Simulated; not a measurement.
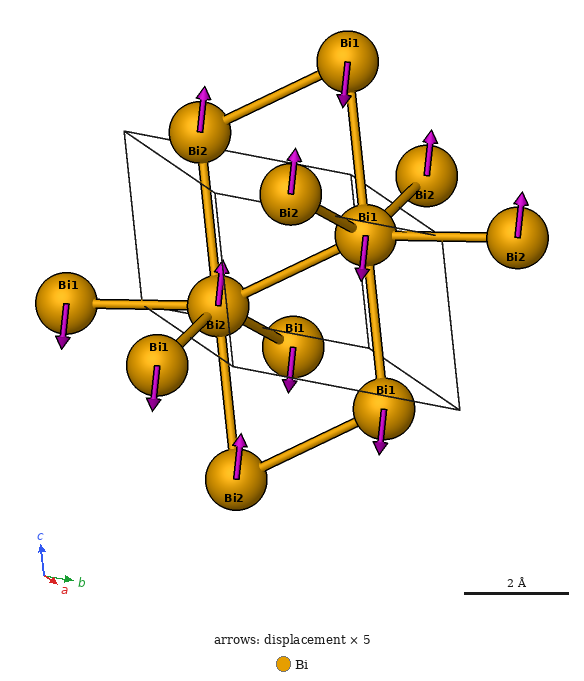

A relaxation of a crystal of Bi (set up in C2/m). The starting structure is drawn; purple arrows show the displacements (the part carried along by the change of the cell is left out), magnified 5 times.

A ball-and-stick model of the cell of the calculation, seen slightly off an axis.

The run lets cell and atoms move.

These are results of Kohn-Sham DFT of a periodic cell, r2SCAN, built-in PAW, not measurements.

Input
```yaml
crystal:
  lattice:
    - [3.488598, -3.132578, 0.0]
    - [3.488598, 3.132578, 0.0]
    - [-1.260235, 0.0, 3.11355]
  atoms:
    - { symbol: Bi, position: [0.753061, 0.753061, 0.857382] }
    - { symbol: Bi, position: [0.246939, 0.246939, 0.142618] }
hamiltonian:
  xc: r2scan
  pseudopotentials: { kind: paw }
kpoints:
  mp_grid: { grid: [6, 6, 9] }
scf:
  occupations: { method: fermi_dirac, width: 0.05 }
output:
  forces: true
  stress: true
  eigenvalues: true
relax:
  f_tol: 0.01
  max_steps: 40
  cell: { stress_tol: 0.05, p_target: 30.0 }
```

Command:
```bash
dft run input.yaml --threads 2 --pin off --max-ram 5632MiB --backend cpu --events-out ev --progress --plain --runs-dir out
```

What did the optimiser do to the structure, and how much energy did it gain?

Answer. After 9 accepted moves (13 points after the start) the energy has risen by 640 meV per atom. With the target pressure of 30 GPa, the enthalpy E + pV changes by −1133 meV per atom. Largest force component: 0.12 eV/Å at the start, 0.001 eV/Å at the end. Pressure: −0.82 GPa at the start and 29.97 GPa at the end. The line search rejected the trial steps at points 5, 8, 10 of the run, counted from 0. At 1 point the geometry stayed and the basis and grid were re-selected for the new cell (energy shift of 0.9 meV per atom at most each time). The largest moves relative to the cell, 0.18 Å, are those of Bi1 and Bi2. Bi1 goes roughly along −c. The volume changes by −27.8 %, with a = b 4.689 → 4.079 Å (−13.0 %), c 3.359 → 3.094 Å (−7.9 %), α 106.2° → 102.1°, β 106.2° → 102.1°, γ 83.8° → 84.2°. Near-neighbour distances that change, for instance: Bi1–Bi2 3.937 → 3.297 Å, Bi1–Bi2 (another image) 3.446 → 3.037 Å, Bi1–Bi2 (another image) 3.281 → 3.010 Å, Bi1–Bi1 3.359 → 3.094 Å. Among the angles between lasting bonds that change: Bi2–Bi1–Bi2 145.4° → 130.7°, Bi1–Bi1–Bi2 84.0° → 97.7°, Bi1–Bi1–Bi2 96.0° → 82.3°. The space group stays C2/m (No. 12). The run took 2.7 min on 2 threads of Arm Neoverse V1 (shared host), peak memory 0.57 GiB.
